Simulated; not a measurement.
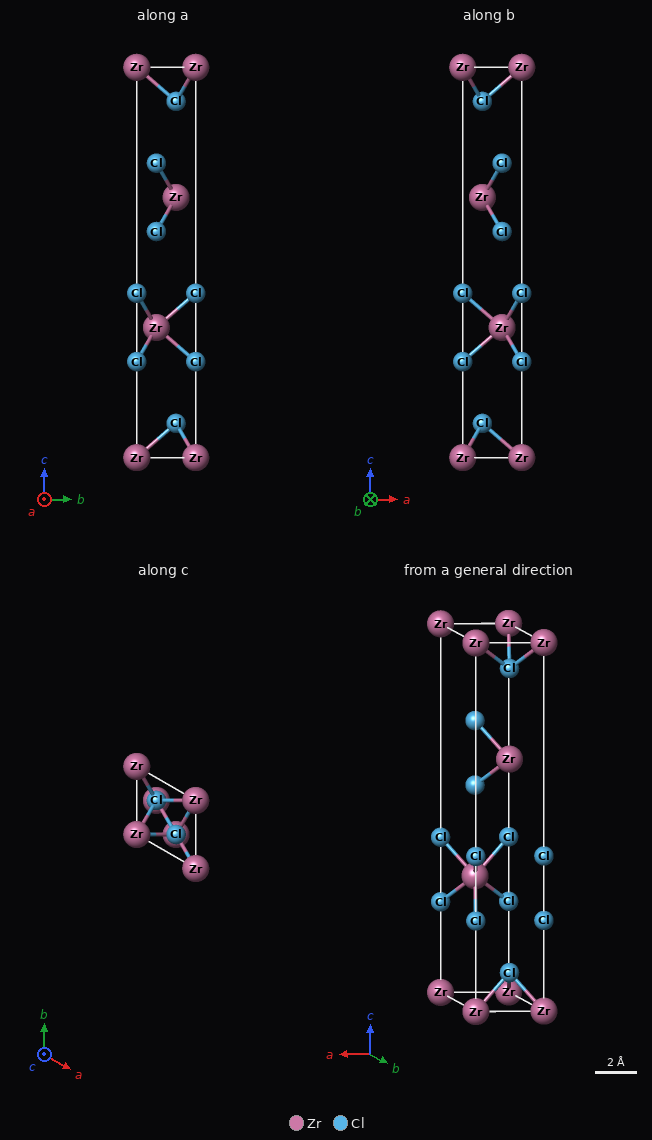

The figure gives a ball-and-stick picture of the atoms, viewed along the a axis, along the b axis, along the c axis and from a general direction. The wireframe shows the conventional unit cell.

The cell is given by a = 3.38 Å, b = 3.38 Å, c = 19.38 Å, α = 90.00°, β = 90.00°, γ = 120.00°.

Read off the composition.

ZrCl₂. The cell holds 3 Zr, 6 Cl, counting shared atoms by their share.

Give the crystal system and centring.

Rhombohedral (trigonal R) lattice; the crystal system is trigonal.

State the space group and its number.

R3m (No. 160), with Zr on 3a, Cl on 3a and Cl on 3a.

What is the coordination of Cl?

Each Cl has three Zr in a trigonal pyramidal arrangement at about 2.6 Å.

What are the neighbours of Zr?

Each Zr has six Cl in a trigonal prismatic arrangement at about 2.6 Å. Some metal-metal contacts may not be counted.

How far does the bonding extend?

The contacts within bonding distance build ZrCl2 layers parallel to (001).

The initial geometry was a structure as deposited in the Crystallography Open Database. Earlier steps of the study may have refined or changed the cell and positions. A calculation with the program used it as input.

Cost: the r2SCAN single point behind this (3 atoms in its input) took 13 s (wall time) on one thread (processor not recorded). Command: `dft run input.yaml --threads 1 --pin off --max-ram 1331MiB --backend cpu --events-out ev --progress --plain --runs-dir out`. The program was a development build.
